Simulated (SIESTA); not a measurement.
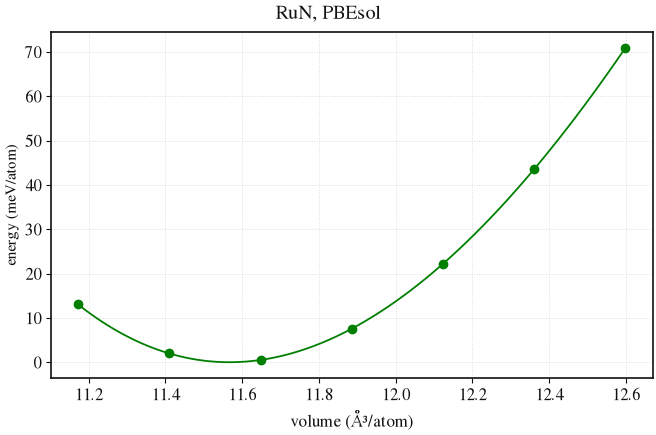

The plot gives the computed energy against volume for RuN, space group F-43m (No. 216).

Structure:
```cif
data_structure
_symmetry_space_group_name_H-M 'P 1'
_symmetry_Int_Tables_number 1
_cell_length_a 3.2274
_cell_length_b 3.2274
_cell_length_c 3.2274
_cell_angle_alpha 60.000
_cell_angle_beta 60.000
_cell_angle_gamma 60.000
_cell_volume 23.77
loop_
_atom_site_label
_atom_site_type_symbol
_atom_site_fract_x
_atom_site_fract_y
_atom_site_fract_z
_atom_site_occupancy
Ru1 Ru 0.00000 0.00000 0.00000 1
N1 N 0.25000 0.25000 0.25000 1
```

Computed with SIESTA 5.4.2: DFT in numerical atomic orbitals with pseudopotentials, no spin polarisation; energies at scaled volumes of the given cell, shape and fractions fixed, counted from the fit's minimum, third-order Birch-Murnaghan fit. Level: PBEsol.

k mesh 10×10×10; occupations Fermi–Dirac; smearing width 0.05 eV; potentials PseudoDojo 0.4 standard, converted to PSML, two zetas on semicore shells; program settings basis DZP, mesh cutoff 800 Ry.

This calculation gives: equilibrium volume 11.57 Å³/atom and bulk modulus 291 GPa.

Now Ru is replaced by Hf on all its sites, which gives HfN in the same structure. The second calculation uses k mesh 9×9×9. What happens?

The equilibrium volume rises from 11.57 to 14.55 Å³/atom (+26 %) and the bulk modulus falls from 291 to 206 GPa (−29 %).

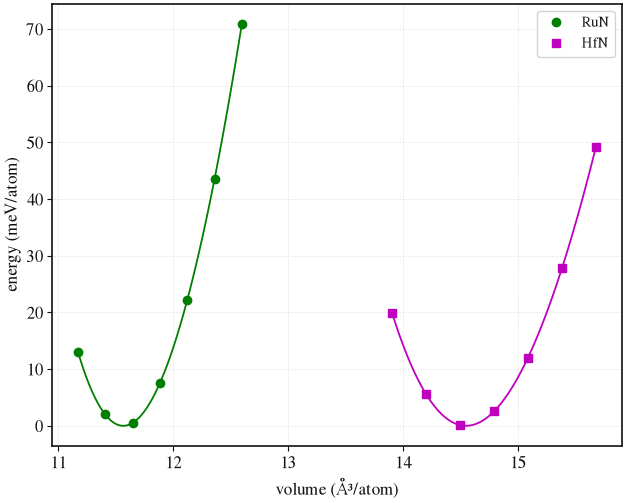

The two results together.

For RuN, limits of the calculation: mulliken charges of long orbitals.

For HfN, limits of the calculation: mulliken charges of long orbitals; short basis over semicore shells.

V0 and the bulk modulus come from third-order Birch–Murnaghan fits.

Of two timed runs behind this (PBEsol equation of state; inputs of 2 atoms), the shorter needed 4.5 min of wall time and the longer 4.6 min, on one thread of Intel Xeon 6975P-C (Granite Rapids). The hosts were shared with other jobs, which can slow a run.
